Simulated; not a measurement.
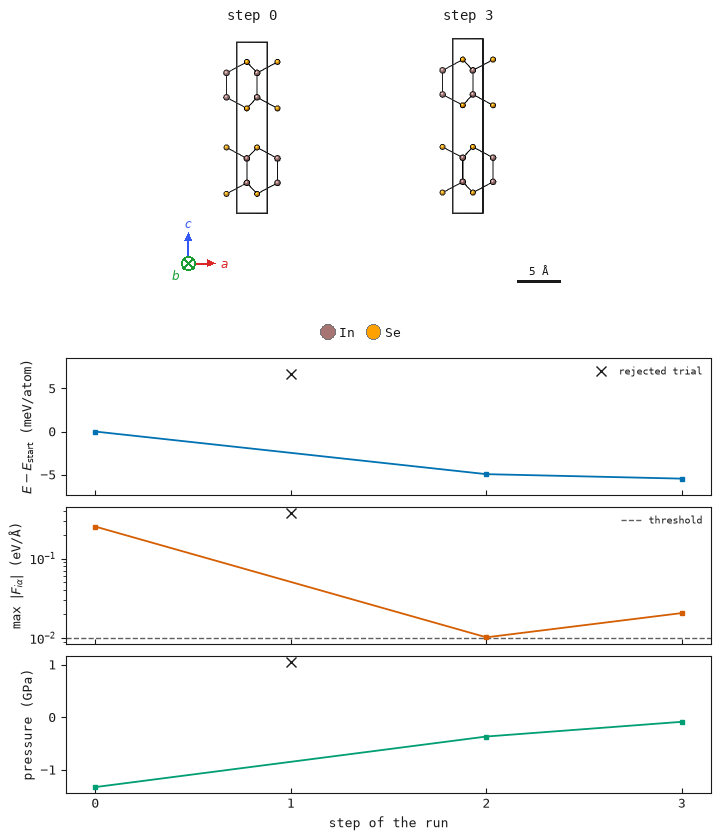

First and last geometry of a relaxation of a crystal of InSe (set up in P6_3/mmc), with the history of the run. Style: ball-and-stick. Shown: the cell of the calculation, along the b axis.

These are results of DFT PBE, scalar-relativistic, plane waves, PAW, not measurements. Set-up: plane-wave cutoff 420 eV; k-point mesh 12 × 12 × 2; occupations gaussian; smearing width 0.02 eV; no spin polarisation; cell relaxed at fixed volume; force threshold 0.01 eV/Å; at most 30 steps.

Q: Did the run converge, and what did it change?

A: The run was cut off at its time limit before the relaxation converged, so the last structure is only a point on the way. The energy falls by 5.5 meV per atom in 2 accepted moves (3 points after the start). Largest force component: 0.25 eV/Å at the start, 0.021 eV/Å at the end. The pressure goes from −1.33 to −0.09 GPa. The line search rejected the trial step at point 1 of the run, counted from 0. The largest moves relative to the cell, 0.10 Å, are those of Se atoms. Largest moves by element: Se 0.10 Å, In 0.05 Å. The drawn cell changes at constant volume: a = b 4.140 → 4.097 Å (−1.0 %), c 20.047 → 20.473 Å (+2.1 %). Among the contacts that change: In–In 2.862 → 2.824 Å, In–Se 2.716 → 2.683 Å. The space group stays P6_3/mmc (No. 194). The run took 4.2 min on 1 thread of Intel(R) Xeon(R) Platinum 8375C CPU @ 2.90GHz (Ice Lake), on a shared host, peak memory 0.9 GiB.

Limits of the set-up: without a dispersion correction the spacing of layers or molecules that only dispersion holds together is unreliable.
